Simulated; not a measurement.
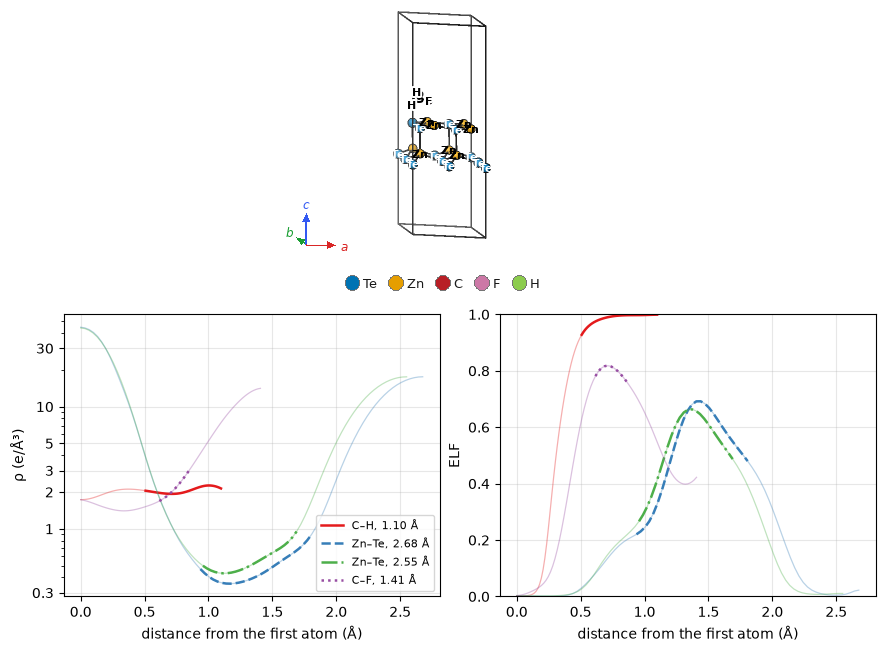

Zn8Te8H3CF (slab). Valence electron density and ELF along straight lines between neighbouring atoms. Thin, pale parts lie inside the atomic spheres. The structure is drawn too.

Relaxed with some atoms or directions held in place (force components of up to 0.4 eV/Å remain).

All numbers below come from DFT PBE, scalar-relativistic, plane waves, PAW.

In a PAW calculation such maps are meaningful between the atoms, not at the nuclei.

Question: Compare the contacts.

Answer: C–H (1.10 Å): ρ is about 2 e/Å³ halfway; the ELF climbs to about 1 towards the hydrogen, as it does in any bond to H: a covalent bond by its length.
Zn–Te (2.68 Å): ρ is about 0.39 e/Å³ halfway; the ELF peaks at about 0.70 in the valence shell of Te, 1.2 Å from its nucleus, and is about 0.65 at the midpoint.
Zn–Te (2.55 Å): the density is about 0.47 e/Å³ at the midpoint; the ELF is about 0.65 at the midpoint.
C–F (1.41 Å): the density is about 2 e/Å³ at the midpoint; the ELF peaks at about 0.80 between the atoms.

Run time: the PBE relaxation behind this (21 atoms in its input) took 14 min of wall time on 4 threads of Arm Neoverse V2, with a peak memory of 4.3 GiB. The command was `dft run input.yaml --threads 4 --pin off --max-ram 10240MiB --backend cpu --events-out ev --progress --plain --runs-dir out`. The host was shared, and the program was a development build.
